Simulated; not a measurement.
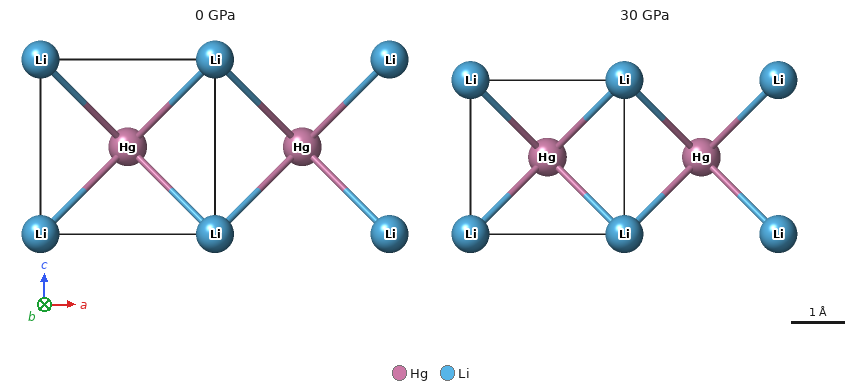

Solid LiHg (set up in Pm-3m), relaxed (cell and atoms) at several target pressures. The picture shows the first and the last member. Style: ball-and-stick. Shown: the cell of the calculation, repeated 2 × 1 × 1 with one cell outlined, along the b axis.

Computed with an electronic-structure code: PBE, built-in PAW. (plane-wave cutoff 420 eV; k-point mesh 8 × 8 × 8; occupations fermi-dirac; smearing width 0.05 eV; no spin polarisation; cell and atoms relaxed; force threshold 0.01 eV/Å)

| pressure (GPa) | volume (Å³/atom) | a (Å) |
| --- | --- | --- |
| 0 | 18.860 | 3.354 |
| 2 | 17.757 | 3.287 |
| 5 | 16.631 | 3.216 |
| 10 | ? | ? |
| 20 | 13.951 | 3.033 |
| 30 | 12.945 | 2.958 |

### Fill in the missing row.

Murnaghan's form V = V₀(1 + B′P/B₀)^(−1/B′), with V₀ = 18.860 Å³ from the row at zero pressure, fits the other rows with B₀ = 29.3 GPa and B′ = 4.73 (largest miss 0.047 Å³). At 10 GPa it gives 18.860 × (1 + 4.73 × 10/29.3)^(−1/4.73) = 15.392 Å³ per atom. The calculation gives 15.443 Å³/atom (a = 3.138 Å). The estimate is 0.051 Å³/atom too low. From the first member to the last: Hg–Li 2.904 → 2.562 Å.

The whole series:

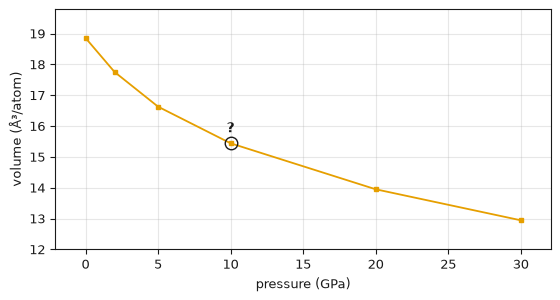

Each member starts from this one structure; whether another phase lies lower wasn't checked.

Time and hardware: 6 timed runs behind this (PBE cell relaxation; inputs of 2 atoms) took 0.61 to 1.7 s of wall time each (median 1.3 s), on 2 threads of AMD EPYC 9R45 (Zen 5). Launch command: `dft run input.yaml --threads 2 --pin off --max-ram 5632MiB --backend cpu --events-out ev --progress --plain --runs-dir out`. The hosts were shared, so the times are rough. The program was a development build.
